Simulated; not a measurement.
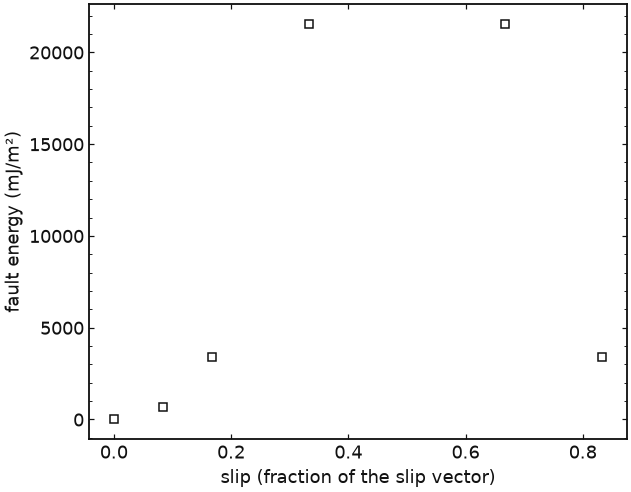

The picture above shows the fault energy against slip.

Computed with an electronic-structure code: rigid slide of a crystal across a plane by tilting cell vector c, one fault a cell, unrelaxed, by plane-wave density functional theory with PAW datasets, free energies less that of the undisturbed cell; scalar-relativistic. Level: r2SCAN, no spin polarisation.

Question: For which of these solids was it computed?
A. SiO₂, P6_422 (No. 181), 13.6 Å³/atom
B. Al₂Ru, I4/mmm (No. 139), 13.7 Å³/atom
C. InGaP₂, R3m (No. 160), 23.6 Å³/atom

Answer: B, Al₂Ru: fault energy from 0.0 mJ/m² to 21540.4 mJ/m². The others give: SiO₂, fault energy from 0.0 mJ/m² to 7754.4 mJ/m²; InGaP₂, fault energy from 0.0 mJ/m² to 1557.1 mJ/m².

For Al₂Ru, limits of the calculation: atoms far too close at some points of the scan.

For InGaP₂, limits of the calculation: reference crystal is not relaxed.

For SiO₂, limits of the calculation: gap closes along the scan on a mesh chosen for the insulator; odd k mesh can miss points on the zone edge.

Run times: 22 of the runs behind this (r2SCAN single point; inputs of 12 to 18 atoms) took 12 s to 2.2 min of wall time each (median 58 s), on 2 threads of virtual AMD Turin (Zen 5). The hosts were shared, and the program was a development build.
